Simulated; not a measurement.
Input file:

```
crystal:
  lattice:
    - [4.0365, 0.0, 0.0]
    - [-2.01825, 3.4957115424, 0.0]
    - [0.0, 0.0, 5.1262]
  atoms:
    - { symbol: Te, position: [0.6666666667, 0.3333333333, 0.75] }
    - { symbol: Te, position: [0.3333333333, 0.6666666667, 0.25] }
    - { symbol: Pd, position: [0.0, 0.0, 0.0] }
hamiltonian:
  xc: pbe
  pseudopotentials: { kind: paw }
kpoints:
  mp_grid: { grid: [8, 8, 5] }
scf:
  occupations: { method: gaussian, width: 0.015 }
output:
  forces: true
  stress: true
  eigenvalues: true
  write_density: true
  write_potential: true
  elf: true
  volumetric_format: npy
```

Command:

```sh
dft run input.yaml --threads 2 --pin off --max-ram 5632MiB --backend cpu --events-out ev --progress --plain --runs-dir out
```

Below, planes, directions and counts refer to the conventional cell (a = 4.04 Å, b = 4.04 Å, c = 5.13 Å, α = 90.00°, β = 90.00°, γ = 120.00°).

Space group P-3m1; not relaxed (largest force 0.9 eV/Å); computed pressure about 7 GPa in this cell.

All numbers below come from an electronic-structure code, Kohn-Sham DFT of a periodic cell, PBE, built-in PAW.

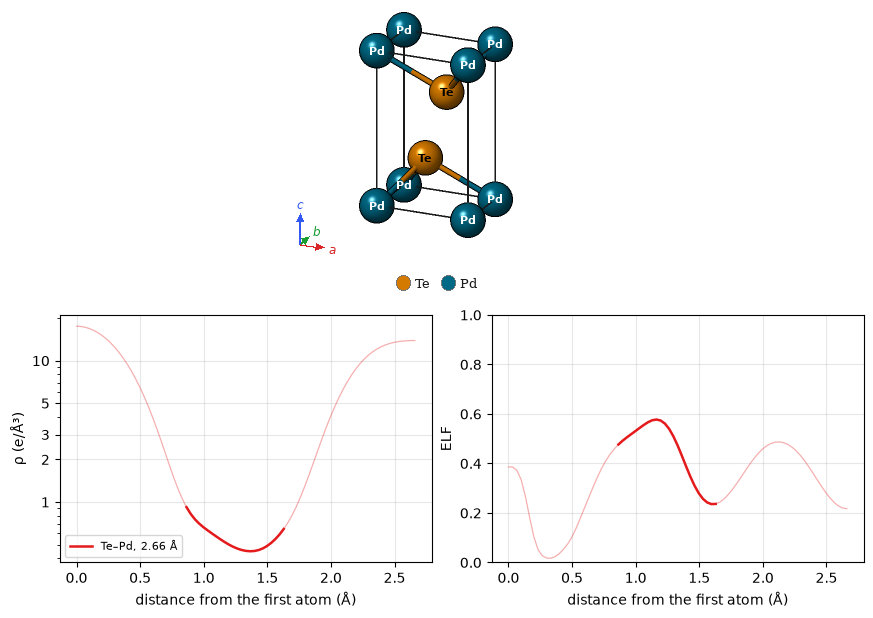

Te2Pd. Valence pseudo-density and ELF along straight lines between neighbouring atoms. Thin, pale parts lie inside the atomic spheres. The structure is drawn too.

In a PAW calculation such maps are meaningful between the atoms, not at the nuclei.

Question: What can be read from the curves?

Answer: Te–Pd (2.66 Å): the density is about 0.45 e/Å³ at the midpoint; the ELF is about 0.45 at the midpoint.

The PBE single point behind this (3 atoms in its input) took 5.6 s on 2 threads of Intel Xeon at 2.5 GHz (Skylake/Cascade Lake), with a peak memory of 0.41 GiB. The host was shared with other jobs. The program was a development build.
